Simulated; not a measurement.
**A series of single points on Co**

System: Co (2 atoms in the cell).
Method: DFT PBEsol, scalar-relativistic, plane waves, PAW, spin-polarised.

The 5 runs differ only in the geometry, by a strain of the cell at fixed fractional positions. Against run 3, the strain is εxx = η. The structure derives from a Materials Project entry.

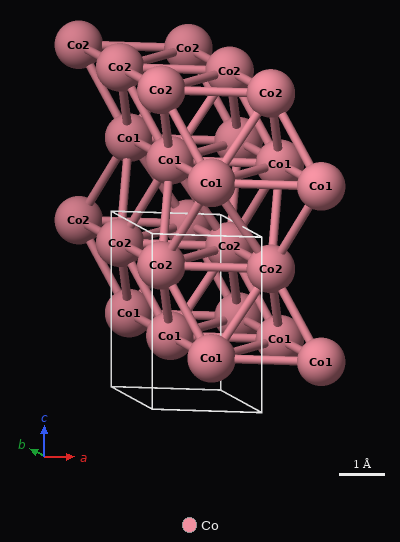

Figure 1. The structure of run 3 (ball-and-stick view of the cell of the calculation, repeated 2 × 3 × 2, seen slightly off an axis; atoms are numbered from 1 in the order of the input).

### Input of run 3
```yaml
crystal:
  lattice:
    - [2.4998016982, 0.0, 0.0]
    - [-1.2499008491, 2.1541211692, 0.0]
    - [0.0, 0.0, 4.0632895034]
  atoms:
    - { symbol: Co, position: [0.6666666667, 0.3333333333, 0.259861], spin: 1.91 }
    - { symbol: Co, position: [0.3333333333, 0.6666666667, 0.740139], spin: 1.91 }
basis:
  ecutwfc: 420
kpoints:
  mp_grid: { grid: [24, 24, 12] }
hamiltonian:
  xc: pbesol
scf:
  occupations: { method: gaussian, width: 0.15 }
output:
  forces: true
  stress: true
  eigenvalues: true
  populations: true
magnetization:
  spin_polarized: true
```

Command:
```bash
dft run input.yaml --threads 1 --pin off --max-ram 2560MiB --backend cpu --events-out ev --progress --plain --runs-dir out
```

Run 2 differs from it as follows:
```diff
-    - [2.4998016982, 0.0, 0.0]
-    - [-1.2499008491, 2.1541211692, 0.0]
+    - [2.4624912251, 0.0, 0.0]
+    - [-1.2312456125, 2.1541211692, 0.0]
```

### Results, with one run withheld

```csv
run,strain parameter η (%),"free energy per atom, from the lowest run given (meV)",pressure (GPa)
1,−2.4876,0.00,−5.19
2,−1.4925,?,?
3,0.0000,10.11,−10.51
4,0.9950,18.54,−12.37
5,1.4925,23.58,−13.25
```

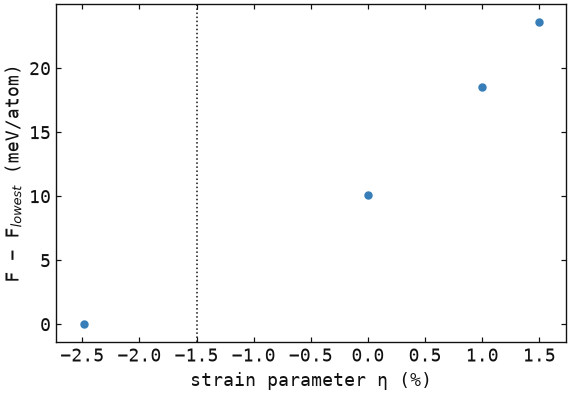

Figure 2. Free energy per atom of the runs given; the dotted line marks run 2.

Estimate the energy of run 2 from the others.

A quadratic polynomial in the coordinate, fitted to the 4 runs given, misses them by at most 0.04 meV per atom. With x = η − 0.0000, it reads F = 10.13 + 7.1703 x + 1.245 x² (meV per atom). At run 2 it gives 2.20 meV per atom, and the run itself gives 2.02. The fit has no minimum inside this range.

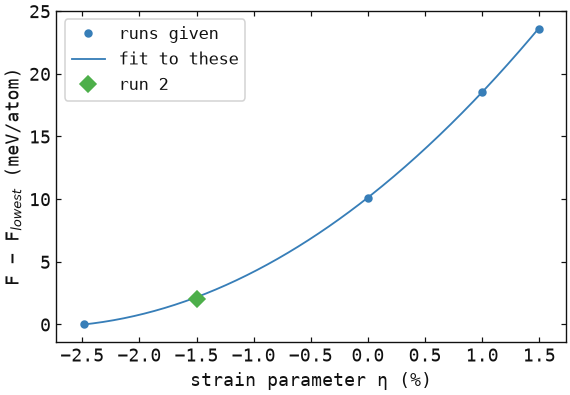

Figure 3. The fit and the withheld run.

### Output, shortened to warnings, some set-up lines, iterations and results (run 2)
```
Basis set: ecut = 420 eV, 391 PW (Γ), exchange–correlation on 36×36×60 points (8 copies of the dense FFT grid, shifted against one another)
Symmetry: 4 space group operations
k-points: 1814 of 6912
Initial density: superposition of atomic densities (chi_scale 0.1, normalization cell)
[...]
SCF iter   1: F=—  HF=-10185.637718 eV  |F-HF|=—  |Δ(HF+E_count)|=         —  Δρ=9.60e-2 (↑6.37e-2 ↓9.60e-2)  dr2=3.10e0  dr2_m=7.45e-2  M=3.398 μB ∫|m|=3.530 μB  β_m=0.30  …
SCF iter   2: F=—  HF=-10184.607648 eV  |F-HF|=—  |Δ(HF+E_count)|=    1.03e0  Δρ=3.79e-2 (↑1.13e-2 ↓3.79e-2)  dr2=2.46e-1  dr2_m=8.57e-2  M=3.431 μB ∫|m|=3.606 μB  β_m=0.35  …
SCF iter   3: F=—  HF=-10185.136723 eV  |F-HF|=—  |Δ(HF+E_count)|=   5.29e-1  Δρ=1.87e-2 (↑1.87e-2 ↓7.99e-3)  dr2=1.81e-2  dr2_m=2.73e-2  M=3.374 μB ∫|m|=3.590 μB  β_m=0.50  …
SCF iter   4: F=—  HF=-10185.699997 eV  |F-HF|=—  |Δ(HF+E_count)|=   5.63e-1  Δρ=1.59e-2 (↑1.59e-2 ↓9.62e-3)  dr2=7.53e-2  dr2_m=4.23e-3  M=3.307 μB ∫|m|=3.558 μB  β_m=0.50  …
SCF iter   5: F=—  HF=-10185.864425 eV  |F-HF|=—  |Δ(HF+E_count)|=   1.64e-1  Δρ=1.10e-2 (↑1.10e-2 ↓8.45e-3)  dr2=4.69e-2  dr2_m=1.18e-3  M=3.275 μB ∫|m|=3.542 μB  β_m=0.65  …
SCF iter   6: F=—  HF=-10185.946771 eV  |F-HF|=—  |Δ(HF+E_count)|=   8.23e-2  Δρ=1.32e-3 (↑1.32e-3 ↓7.43e-4)  dr2=5.12e-4  dr2_m=8.70e-5  M=3.241 μB ∫|m|=3.525 μB  β_m=0.82  …
SCF iter   7: F=—  HF=-10185.950824 eV  |F-HF|=—  |Δ(HF+E_count)|=   4.05e-3  Δρ=2.52e-4 (↑1.95e-4 ↓2.52e-4)  dr2=2.35e-5  dr2_m=3.20e-6  M=3.233 μB ∫|m|=3.523 μB  β_m=0.91  …
SCF iter   8: F=—  HF=-10185.950932 eV  |F-HF|=—  |Δ(HF+E_count)|=   1.08e-4  Δρ=7.66e-5 (↑2.74e-5 ↓7.66e-5)  dr2=1.19e-6  dr2_m=2.27e-7  M=3.231 μB ∫|m|=3.522 μB  β_m=0.95  …
SCF iter   9: F=—  HF=-10185.950933 eV  |F-HF|=—  |Δ(HF+E_count)|=   8.59e-7  Δρ=7.71e-6 (↑7.71e-6 ↓7.11e-6)  dr2=3.17e-8  dr2_m=3.80e-10  M=3.231 μB ∫|m|=3.522 μB  β_m=0.89  …
SCF iter  10: F=-10185.950933 eV  HF=-10185.950933 eV  |F-HF|=5.09e-11  |Δ(HF+E_count)|=   1.15e-8  Δρ=7.56e-7 (↑4.71e-7 ↓7.56e-7)  dr2=5.90e-11  dr2_m=1.01e-11  M=3.231 μB …
SCF 1 converged in 10 iterations: F = -10185.950933 eV  dr2 = 5.90e-11
SCF converged after 10 iterations
Magnetization: 3.2311 μB (18.6156 up, 15.3844 down)
Absolute magnetization: 3.5235 μB (∫|ρ↑−ρ↓|, with the PAW one-centre terms)
Spin contamination: 0.0499 ħ² per cell (⟨S²⟩ above its minimum at these occupations)
Per-site moments (μB) at R_I (Å): [(1.683826614050821, 0.9968456090890736), (1.6838266140508207, 0.9968456090890736)]
Free energy (F): -10185.950933 eV
Harris-Foulkes:  -10185.950933 eV  (|F-HF|=5.09e-11)
Internal energy: -10185.931984 eV  (E = F + TS)
E sigma→0 (E₀):  -10185.941458 eV
Entropy (-TS):   -0.018949 eV (-9.475 meV/atom)
Fermi energy:    18.686978 eV
--- Per-component energies (eV) ---
  E_band       = -486.140132
  E_kinetic    = 907.805558
  E_local      = -5658.657962  (includes V_loc(G=0)·N_el)
  E_nonlocal   = 911.200097
  E_hartree    = 2368.040863
  E_xc         = -315.557908
  E_vxc        = -409.097895  (∫ρ·V_xc dr)
  E_paw        = -2964.918746  (= ΣΔE_a)
  E_vpaw       = -973.472289  (= ΣTr[D̂ρ^β])
  E_aug_tail   = 0.000117  (compensation charges beyond the density's cutoff)
  E_ewald      = -5434.220841
  E_core_change = 0.376838  (= ΣΔE_core)
  E_smearing   = -0.018949  (= −TS)
  E_closure    = 0.000000  (closes the sum)
  Σ components = -10185.950933   (vs F -10185.950933, Δ=0.00e0)
--- Forces (eV/Å), atoms counted from 1 ---
  atom   1  Co    -0.00000000    -0.02420517    -0.47076892
  atom   2  Co     0.00000000     0.02420517     0.47076892
  max |Σ_I F_I| component: 0.00e0 eV/Å
--- Stress (GPa, compression-positive) ---
       -5.047244      -0.000000       0.000000
       -0.000000      -7.498345       0.084493
        0.000000       0.084493      -9.772375
  P = ⅓ Tr σ = -7.4393 GPa (-74.393 kbar)
--- Löwdin populations: 2 sites ---
  site symbol       q [e]    m [muB]
     0     Co     16.7785     1.6767
     1     Co     16.7785     1.6767
  spilling = 0.013030 (of n_electrons = 34.000000)
```

Time and hardware: 5 timed runs behind this (PBEsol single point; inputs of 2 atoms) took 2.4 to 2.7 min of wall time each (median 2.6 min), on one thread of Intel Xeon at 2.7 GHz. The hosts were shared, and the program was a development build.
